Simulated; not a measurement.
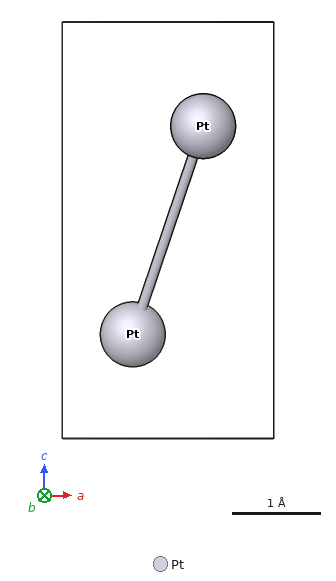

Phonons of a crystal of Pt, space group P6₃/mmc (No. 194), at the zone centre. A ball-and-stick model of the cell of the calculation, seen along the b axis.

Theory: DFT PBE, scalar-relativistic, plane waves, PAW.

Input
```yaml
crystal:
  lattice:
    - [2.7743680019, 0.0, 0.0]
    - [-1.387184001, 2.4026731691, 0.0]
    - [0.0, 0.0, 4.7388249489]
  atoms:
    - { symbol: Pt, position: [0.6666666667, 0.3333333333, 0.75] }
    - { symbol: Pt, position: [0.3333333333, 0.6666666667, 0.25] }
basis:
  ecutwfc: 420
kpoints:
  mp_grid: { grid: [18, 18, 10] }
hamiltonian:
  xc: pbe
scf:
  occupations: { method: fermi_dirac, width: 0.15 }
output:
  eigenvalues: true
phonons:
  method: dfpt
  eigenvectors: true
```

Run as
```bash
dft run input.yaml --threads 1 --pin off --max-ram 3072MiB --backend cpu --events-out ev --progress --plain --runs-dir out
```

The frequencies depend somewhat on the k-mesh and the smearing.

**Which optical modes does it have, at what frequencies, and is it stable there?**

The calculation's cell holds 2 atoms, so there are 3 optical modes, in 2 levels. The optical modes span E₂g + B₁g. No level is unstable.

```csv
level,symmetry,frequency (cm⁻¹),activity
1,E₂g,32,Raman-active
2,B₁g,167,silent
```

The displacement patterns (one member of each degenerate set):

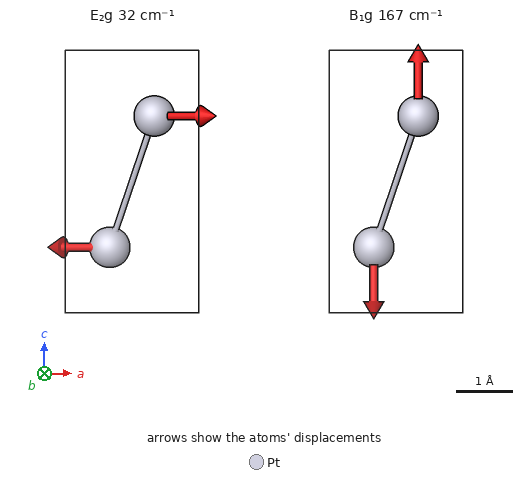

Time and hardware: the PBE phonon run behind this needed 97 s on one thread of Arm Neoverse V1, with a peak memory of 1.3 GiB. The host was shared with other jobs. The program was a development build.
